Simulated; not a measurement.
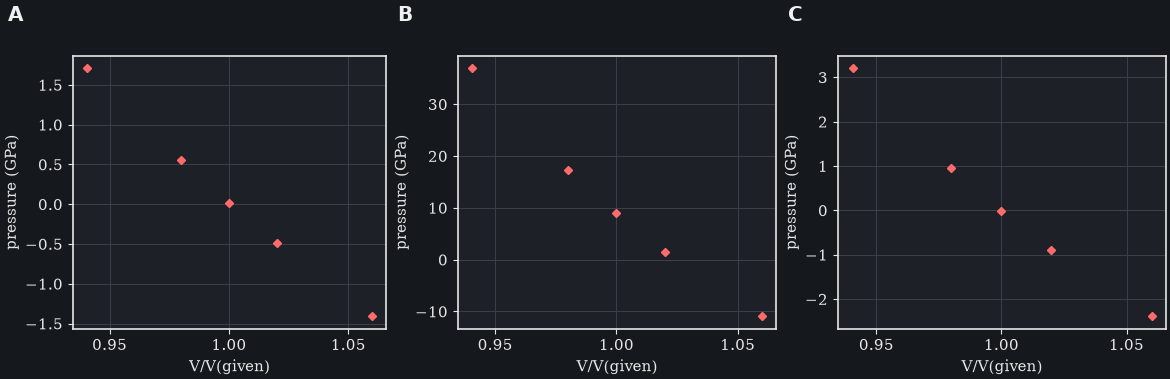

Each panel shows the pressure against V/V(given) for one of these solids: Ir, Fm-3m (No. 225), 14.1 Å³/atom; La, P6_3/mmc (No. 194), 37.7 Å³/atom; MgTe, Fm-3m (No. 225), 26.7 Å³/atom.

Computed with an electronic-structure code: periodic Kohn-Sham DFT of a crystal at fixed atoms, scaled to the stated factor times the given cell; pressure positive in compression, energy less spherical unpolarised free atoms. Level: PBE.

**Match the panels to the solids.**

A is La (pressure from −1.408 GPa to 1.709 GPa); B is Ir (pressure from −10.9 GPa to 36.9 GPa); C is MgTe (pressure from −2.388 GPa to 3.204 GPa).

For Ir, limits of the calculation: no spin-orbit coupling on heavy atoms.

For La, limits of the calculation: field gradient without spin-orbit coupling on heavy atoms; no gap: field gradients move with the k mesh; no spin-orbit coupling on heavy atoms; the atomic fractions, and in a volume scan the shape, are frozen while scaling, which makes layered, chain and framework solids too stiff.

For MgTe, limits of the calculation: no spin-orbit coupling on heavy atoms.

Time and hardware: 15 timed runs behind this needed 2.4 to 11 s of wall time each (median 2.8 s), on one thread of Arm Neoverse V1 (where recorded). Some hosts were shared, so the times are rough. The program was a development build.
